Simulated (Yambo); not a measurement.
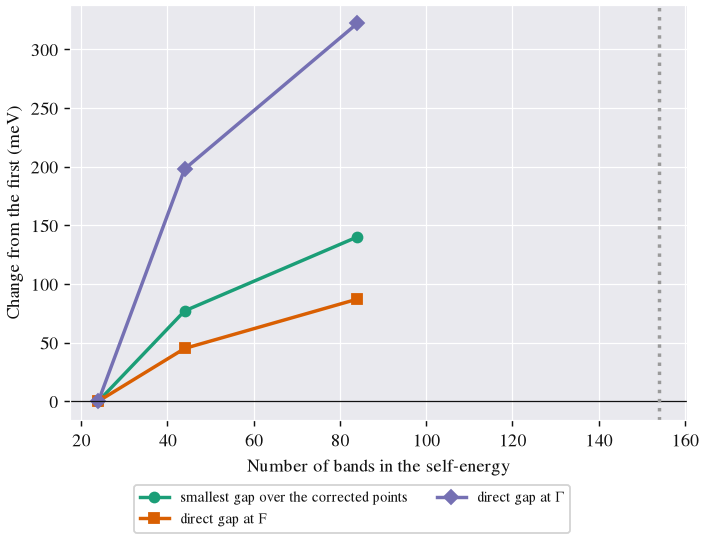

G0W0 gaps of BN, space group R3m, 2 atoms in the primitive cell (a = 2.502 Å, c = 10.119 Å (hexagonal axes)) as the number of bands in the self-energy is raised, all else fixed. In reduced coordinates of the cell that was run, F is (0.5, 0.5, 0). Method: PBEsol, PseudoDojo 0.4.1 SR PBEsol standard, no spin polarisation, no spin-orbit coupling, 6×6×6 k mesh, 1143 eV cutoff, fixed occupations (Yambo 5.3.0).

```
number of bands in the self-energy  smallest gap over the corrected points (eV)  direct gap at F (eV)  direct gap at Γ (eV)
                                24                                        5.693                 7.114                 7.547
                                44                                        5.770                 7.159                 7.745
                                84                                        5.833                 7.201                 7.869
```

Estimate the values at 154 (dotted line), and the limit.

Answer. Lines in 1/N (N being the number of bands in the self-energy) through the last three points give 5.853 eV for the smallest gap over the corrected points, 7.212 eV for the direct gap at F and 7.924 eV for the direct gap at Γ. The run gives 5.861, 7.219 and 7.917 eV. The same form through the last three runs, this one included, points to 5.90, 7.24 and 7.99 eV in the limit of this setting.

The k mesh is coarse (spacing up to 0.49 Å⁻¹), so the values aren't converged. The usual form of BN is layered hexagonal. The settings that aren't varied aren't converged either.

Timing: 4 timed runs behind this (inputs of 2 atoms) took 56 s to 5.3 min of wall time each, on one thread of Intel Xeon Platinum 8259CL (Skylake/Cascade Lake). The hosts were shared with other jobs, which can slow a run. The ground-state runs before Yambo's aren't counted.
